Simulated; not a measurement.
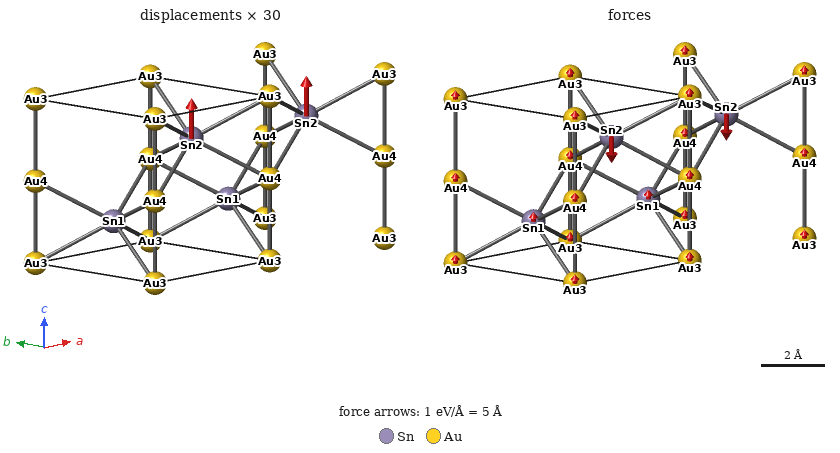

Left: a crystal of SnAu (set up in P6_3/mmc) in its unrelaxed database cell, with red arrows for the displacements applied to it. Right: the displaced structure with the computed forces. The picture is a ball-and-stick view of the cell of the calculation, repeated 2 × 1 × 1 with one cell outlined, seen from a free direction.

Computed with DFT PBE, scalar-relativistic, plane waves, PAW. Set-up: plane-wave cutoff 420 eV; k-point mesh 12 × 12 × 8; occupations gaussian; smearing width 0.1 eV; no spin polarisation.

Question: Where do the forces point?

Answer: A single atom, Sn2, is moved by 0.04 Å along +c. No relaxation follows. The energy changes by less than 1 meV per atom. The pressure goes from 6.6 to 6.7 GPa. The principal stresses (compression positive) are 7.5 GPa along c and 6.3 GPa across it. The largest force is 0.18 eV/Å, on Sn2, along −c. The forces mostly point back along the displacements (cosine −0.87). It is metallic before and after. Near-neighbour distances before and after: Au–Sn 2.846 → 2.825 to 2.869 Å. The space group (tolerance 0.01 Å) goes from P6_3/mmc (No. 194) to P3m1 (No. 156).

Cost: of two timed runs behind this (PBE single point; inputs of 4 atoms), the shorter took 8.3 s of wall time and the longer 68 s, on one thread of Intel Xeon 6975P-C (Granite Rapids), where recorded. Some hosts were shared with other jobs. The program was a development build.
